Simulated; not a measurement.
System: C on a slab of content TaN.

Structure:
```
CELL_PARAMETERS angstrom
3.10880 0.00000 0.00000
-1.55440 2.69230 0.00000
0.00000 0.00000 23.34580
ATOMIC_POSITIONS crystal
Ta 0.33333 0.66667 0.36409
N 0.66667 0.33333 0.41845
Ta 0.00000 0.00000 0.47282
N 0.33333 0.66667 0.52755
Ta 0.66667 0.33333 0.58690
N 0.00000 0.00000 0.62516
```

One of the inputs:
```
crystal:
  lattice:
    - [3.1088180366, 0.0, 0.0]
    - [-1.5544090183, 2.6923153955, 0.0]
    - [0.0, 0.0, 25.3458482441]
  atoms:
    - { symbol: Ta, position: [0.3333333333, 0.6666666667, 0.3353606444] }
    - { symbol: "N", position: [0.6666666667, 0.3333333333, 0.3854347093] }
    - { symbol: Ta, position: [0.0, 0.0, 0.4355087741] }
    - { symbol: "N", position: [0.3333333333, 0.6666666667, 0.4859190008] }
    - { symbol: Ta, position: [0.6666666667, 0.3333333333, 0.5405924108] }
    - { symbol: "N", position: [0.0, 0.0, 0.5758327316] }
    - { symbol: C, position: [0.0, 0.0, 0.6342249379] }
basis:
  ecutwfc: 500
kpoints:
  mp_grid: { grid: [9, 9, 1] }
hamiltonian:
  xc: r2scan
scf:
  occupations: { method: gaussian, width: 0.1 }
output:
  forces: true
  eigenvalues: true
relax:
  adjacent_minimum: "off"
  f_tol: 0.03
  max_steps: 70
  constraints: [{ sites: [0, 1, 2] }]
efield:
  axis: 3
  dipole_correction: true
  ramp_width: 0.04
```

Command:
```bash
dft run input.yaml --threads 2 --pin off --max-ram 5120MiB --backend cpu --events-out ev --progress --plain --runs-dir out
```

Calculation: adsorption at several starting sites on a slab cut from the named crystal, one adsorbate a surface cell, the lower planes held, the adsorption energy counts from the clean slab and the free, spin-polarised adsorbate, negative where bound, plane waves with PAW datasets, Γ-centred k mesh. Level: r2SCAN, no spin polarisation.

crystal formula TaN; crystal space group number 225; Miller index h 1; Miller index k 1; Miller index l 1; top plane N; bottom plane Ta; planes 6; surface cell (1, 1); slab thickness as cut 6.35 Å; vacuum 17 Å; surface area 8.37 Å²; wave cutoff 500 eV; k mesh 9×9×1; occupations Gaussian; smearing width 0.1 eV; boundary dipole corrected; adsorbate C.

Sites are named by a rule of distances and placed in fractions of the cell vectors a and b; the slab's top layers relax too; key: 1 = top site at (0.00, 0.00); 2 = hollow site at (0.33, 0.67).

Predict the adsorption energy of each starting site.

Among these starts the lowest is no. 1, at −4.453 eV; no. 2 is 3.444 eV higher. The height over highest slab atom, in Å, is 1.209 for no. 1 and −0.338 for no. 2. The dipole change, in e Å, is −0.061 for no. 1 and −0.044 for no. 2.

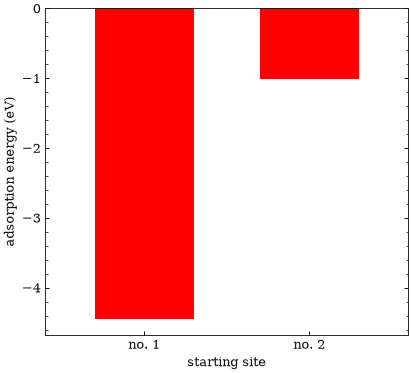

Caveats: coarse k mesh; open-shell adsorbate run without spin; xc potential rough in thin density.

Timing: 3 timed runs behind this (r2SCAN relaxation; inputs of 6 to 7 atoms) took 61 s to 2.3 min of wall time each, on 2 threads of Arm Neoverse V1 or Arm Neoverse V2. The hosts were shared with other jobs. The program was a development build.
